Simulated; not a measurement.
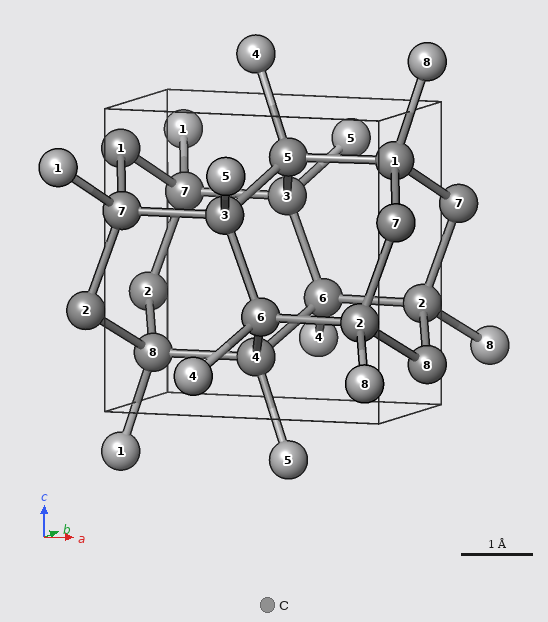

Figure 1. The structure as given in the input (ball-and-stick view of the cell of the calculation, set on other vectors, seen slightly off an axis; neighbours outside the cell are drawn fainter; atoms are numbered from 1 in the order of the input). An atom can appear more than once, as a periodic image. Near neighbours in the periodic cell (some may lie outside the picture): C has 4 C at 1.48 to 1.60 Å.

**C: single-point calculation**

The run: single-point calculation of C (Pnc2, 8 atoms in the cell). Method and program: DFT PBE, scalar-relativistic, plane waves, PAW, PAW set soft_1, no spin polarisation.

The structure derives from an entry of the Crystallography Open Database. Figures and captions count atoms from 1; the log counts them from 0 in places.

### What the program printed
```
Engine: dft, aarch64-unknown-linux-gnu
Pseudopotentials: kind: paw
Pseudopotential: C, paw, valence charge 4, recommended cutoff 420 eV (normal), [file]
Functional definition: PBE
  parameter kappa = 0.804
  parameter beta = 0.06672455060314922
  exchange = pbe_x(kappa = kappa, mu = beta*pi^2/3)
  correlation = pbe_c(beta = beta)
Crystal: 8 atoms, lattice volume = 45.675 Å³
Basis set: ecut = 520 eV, 1235 PW (Γ), exchange–correlation on 40×64×72 points (8 copies of the dense FFT grid, shifted against one another)
Bands: 24, of which v1, the nominal top of the filled ones, is band 16 counted from 1 (15 counted from 0)
Symmetry: 4 space group operations
Space group: Pnc2 (ITA 30), of the structure as read, at distance tolerance 3.6e-5 Å
k-points: 96 of 360 (time reversal used)
Non-local potential: C, projectors of the file, l = 0: 2, l = 1: 2, l = 2: 1
PAW form: soft (Blöchl's): semilocal exchange-correlation on the pseudo side does not see the compensation charge
PAW one-centre angular grid: C, 110 points (default); XC on 64 Gauss nodes
Initial density: superposition of atomic densities (chi_scale 0.1, normalization cell)
Initial wavefunctions: pseudopotential atomic-orbital guess
Functional: x = pbe(κ = 0.804, μ = 0.2195149727645171), c = pbe(β = 0.06672455060314922)
SCF iter   1: F=—  HF=-2008.030733 eV  |F-HF|=—  |Δ(HF+E_count)|=         —  Δρ=1.38e-1  dr2=6.14e0  ethr=3.10e-3  ⟨swp⟩=6.0  Hψ=10850  notcnv=0  defer=3
preconditioner: auto → none  [insulator: Δε(μ)=4.344 eV  Ē_g=16.873 eV  σ=0.050 eV  W_gap=1.00  n_scr=10 (ndim 8)  ℏωp=31.1 eV  f_vac=0.000  D(μ)=0.00/eV (n_scr^D=0)  ε∞_Penn≈4.4]
SCF iter   2: F=—  HF=-2006.022746 eV  |F-HF|=—  |Δ(HF+E_count)|=    2.01e0  Δρ=5.49e-2  dr2=8.54e-1  ethr=3.10e-3  ⟨swp⟩=3.0  Hψ=5447  notcnv=0  defer=300
SCF iter   3: F=—  HF=-2005.815435 eV  |F-HF|=—  |Δ(HF+E_count)|=   2.07e-1  Δρ=6.15e-3  dr2=6.53e-3  ethr=2.67e-3  ⟨swp⟩=2.8  Hψ=3913  notcnv=0  defer=300
SCF iter   4: F=—  HF=-2005.818552 eV  |F-HF|=—  |Δ(HF+E_count)|=   3.12e-3  Δρ=2.70e-3  dr2=5.71e-3  ethr=2.04e-5  ⟨swp⟩=2.1  Hψ=3871  notcnv=0  defer=300
SCF iter   5: F=—  HF=-2005.816943 eV  |F-HF|=—  |Δ(HF+E_count)|=   1.61e-3  Δρ=3.07e-4  dr2=1.34e-5  ethr=1.78e-5  ⟨swp⟩=2.0  Hψ=3033  notcnv=0  defer=300
SCF iter   6: F=—  HF=-2005.816967 eV  |F-HF|=—  |Δ(HF+E_count)|=   2.42e-5  Δρ=8.25e-5  dr2=1.10e-6  ethr=4.18e-8  ⟨swp⟩=2.0  Hψ=3832  notcnv=0  defer=300
SCF iter   7: F=-2005.816969 eV  HF=-2005.816969 eV  |F-HF|=3.39e-8  |Δ(HF+E_count)|=   1.72e-6  Δρ=9.40e-6  dr2=5.79e-8  ethr=3.13e-10  ⟨swp⟩=15.9  Hψ=18830  notcnv=0
SCF 1 converged in 7 iterations: F = -2005.816969 eV  dr2 = 5.79e-8
  greatest PAW one-centre occupation: 0.648 electrons in one spin orbital (limit 2), on the C atom at site 1 (counted from 0), in its partial waves of l = 0
```

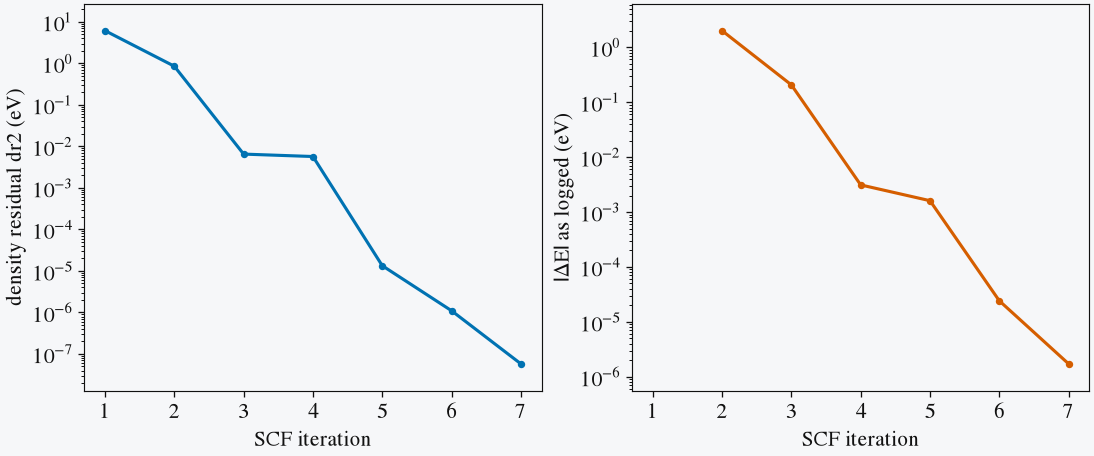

Figure 2. Convergence of the self-consistent field: density residual dr2 and size of the energy change against the SCF iteration. The residual falls at every step.

```
SCF converged after 7 iterations
Free energy (F): -2005.816969 eV
Harris-Foulkes:  -2005.816969 eV  (|F-HF|=3.39e-8)
Internal energy: -2005.816969 eV  (E = F + TS)
E sigma→0 (E₀):  -2005.816969 eV
Fermi energy:    15.172404 eV
--- Per-component energies (eV) ---
  E_band       = 137.096154
  E_kinetic    = 717.515611
  E_local      = -448.333734  (includes V_loc(G=0)·N_el)
  E_nonlocal   = 183.869331
  E_hartree    = 108.140426
  E_xc         = -381.282729
  E_vxc        = -470.865363  (∫ρ·V_xc dr)
  E_paw        = -799.600501  (= ΣΔE_a)
  E_vpaw       = -61.370038  (= ΣTr[D̂ρ^β])
  E_aug_tail   = 0.000013  (compensation charges beyond the density's cutoff)
  E_ewald      = -1386.125386
  E_smearing   = -0.000000  (= −TS)
  E_closure    = -0.000000  (closes the sum)
  Σ components = -2005.816969   (vs F -2005.816969, Δ=0.00e0)
--- Forces (eV/Å), atoms counted from 1 ---
  atom   1  C      3.18806196     0.22658875     0.14910434
  atom   2  C     -3.18806196     0.22658875     0.14910434
  atom   3  C      1.34341095    -0.22658956     0.14445907
  atom   4  C     -1.34341095    -0.22658956     0.14445907
  atom   5  C     -3.18806196     0.22658875    -0.14910434
  atom   6  C      3.18806196     0.22658875    -0.14910434
  atom   7  C     -1.34341095    -0.22658956    -0.14445907
  atom   8  C      1.34341095    -0.22658956    -0.14445907
  max |Σ_I F_I| component: 3.24e-6 eV/Å
--- Stress (GPa, compression-positive) ---
        2.748420       0.000000       0.000000
        0.000000       2.295184       0.000000
        0.000000       0.000000       0.665027
  P = ⅓ Tr σ = 1.9029 GPa (19.029 kbar)
--- Band table (eV; the first three rows and the last of 96) ---
  k-point 0: bands = ["-8.2072", "-2.9967", "-2.6958", "-1.1390", "-0.0981", "2.0872", "3.5246", "4.3051", "7.1369", "7.5843", "9.8570", "10.5340", "10.8699", "13.2290", "13.4409", "13.5305", "17.7903", "18.1600", "18.4283", "18.5756", "21.3603", "21.5339", "21.6561", "22.1781"]
  k-point 1: bands = ["-8.0355", "-4.0917", "-2.5413", "0.0620", "0.1788", "1.0318", "3.7422", "4.8137", "7.2897", "8.2806", "9.3881", "10.1889", "10.5931", "12.8020", "13.0039", "13.1688", "17.8671", "18.5191", "18.5545", "18.8422", "21.6606", "21.7947", "21.8997", "21.9879"]
  k-point 2: bands = ["-7.5222", "-5.5107", "-2.0795", "-0.2640", "0.5305", "1.7403", "3.3038", "6.7750", "7.5400", "7.7285", "9.4203", "9.5691", "10.7234", "11.1068", "12.4295", "12.5515", "18.0640", "18.4933", "19.3306", "19.3355", "21.5821", "21.5925", "22.5399", "23.0887"]
  k-point 95: bands = ["-1.6087", "-1.6087", "-1.4426", "-1.4426", "0.4009", "0.4009", "0.7961", "0.7961", "8.3188", "8.3188", "8.3569", "8.3569", "8.7421", "8.7421", "8.9041", "8.9041", "19.0853", "19.0853", "19.2481", "19.2481", "19.7210", "19.7210", "20.5282", "20.5282"]
```

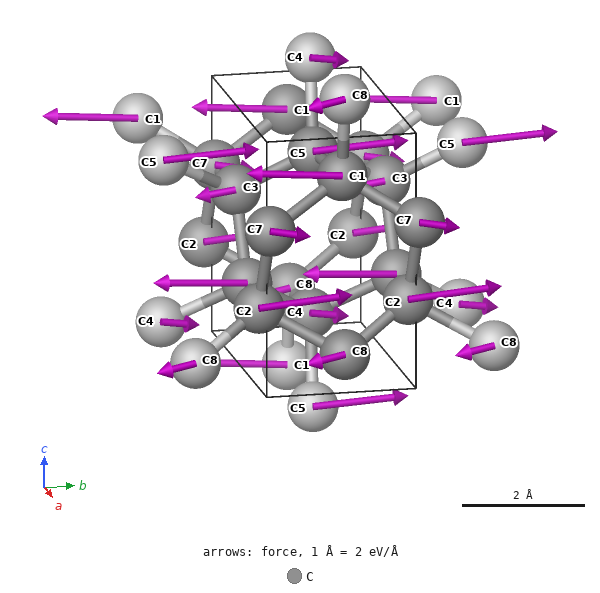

Figure 3. Forces on the atoms as pink arrows (ball-and-stick view of the cell of the calculation, set on other vectors, seen slightly off an axis; neighbours outside the cell are drawn fainter; atoms are numbered from 1 in the order of the input). The largest act on C1, C2, C5, C6 (3.20 eV/Å); C3, C4, C7, C8 (1.37 eV/Å). The geometry is not a stationary point of this energy.

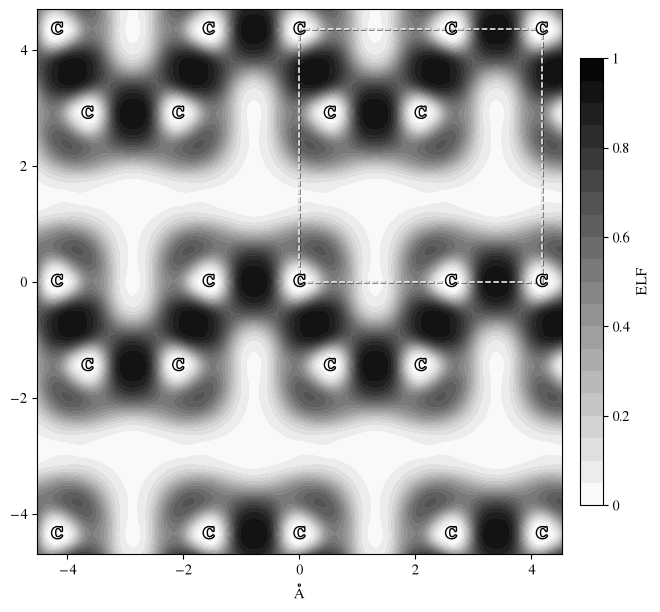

Figure 4. Electron localisation function on the (010) plane of the conventional cell. C–C (1.57 Å): the ELF peaks at about 0.95 between the atoms (localised, shared-pair bonding). C–C (1.57 Å): the ELF peaks at about 0.95 between the atoms, as expected for localised, shared-pair bonding. The plotted fields are those of the smooth pseudo-waves, so they aren't physical inside the PAW spheres.

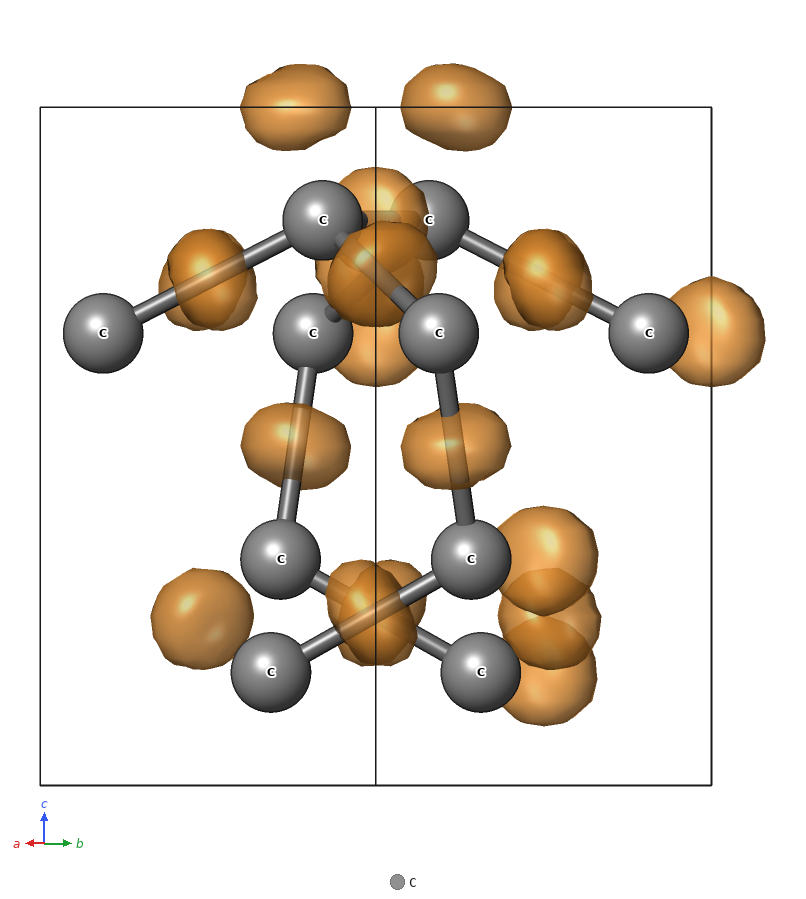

Figure 5. Isosurface of the ELF at 0.85 (orange), seen along [110]. Only the valence region is drawn (cores and ρ < 0.01 e/Å³ removed). Sticks mark near contacts. The outline is the cell set on symmetry axes. The ELF exceeds this value in 16 regions between bonded C–C atoms (shared pairs), counted in one cell of 8 atoms. Profiles from the grid: C–C (1.48 Å): the ELF peaks at about 0.95 between the atoms (a shared electron pair). C–C (1.54 Å): the ELF peaks at about 0.95 between the atoms (localised, shared-pair bonding).

The run was set up as follows.

### The input
```yaml
crystal:
  lattice:
    - [-2.5116408742, 0.0, 0.0]
    - [0.0, 0.0, -4.1802949113]
    - [0.0, -4.3502896045, 0.0]
  atoms:
    - { symbol: C, position: [0.5286665187, 0.9372685928, 0.1666666667] }
    - { symbol: C, position: [-0.0286665187, 0.9372685928, 0.6666666667] }
    - { symbol: C, position: [0.0, 0.4372685928, 0.3333333333] }
    - { symbol: C, position: [0.5, 0.4372685928, 0.8333333333] }
    - { symbol: C, position: [0.4713334813, 0.5627314072, 0.1666666667] }
    - { symbol: C, position: [0.0286665187, 0.5627314072, 0.6666666667] }
    - { symbol: C, position: [0.0, 0.0627314072, 0.3333333333] }
    - { symbol: C, position: [0.5, 0.0627314072, 0.8333333333] }
basis:
  ecutwfc: 520.0
kpoints:
  mp_grid: { grid: [10, 6, 6] }
hamiltonian:
  xc: pbe
  pseudopotentials: { kind: paw, paw: { folder: soft_1 } }
scf:
  occupations: { method: gaussian, width: 0.05 }
output:
  forces: true
  stress: true
  eigenvalues: true
  write_density: true
  write_potential: true
  elf: true
  volumetric_format: npy
```

Launch command:
```bash
dft run input.yaml --threads 2 --pin off --max-ram 4096MiB --backend cpu --events-out ev --progress --plain --runs-dir out
```

### Results in brief

```csv
quantity,value
outcome,converged
space group (tolerance 0.01 Å),Pnc2 (30)
electrons treated,32
free energy,−2005.8170 eV
Fermi energy,15.172 eV
gap on the k-point mesh,3.28 eV
pressure,1.90 GPa
largest force (length of the vector),3.200 eV/Å
hardware,"2 threads of Arm Neoverse N1, 98 GiB of memory available, shared host"
wall time,18 s (CPU time 36 s)
peak memory,0.41 GiB
```
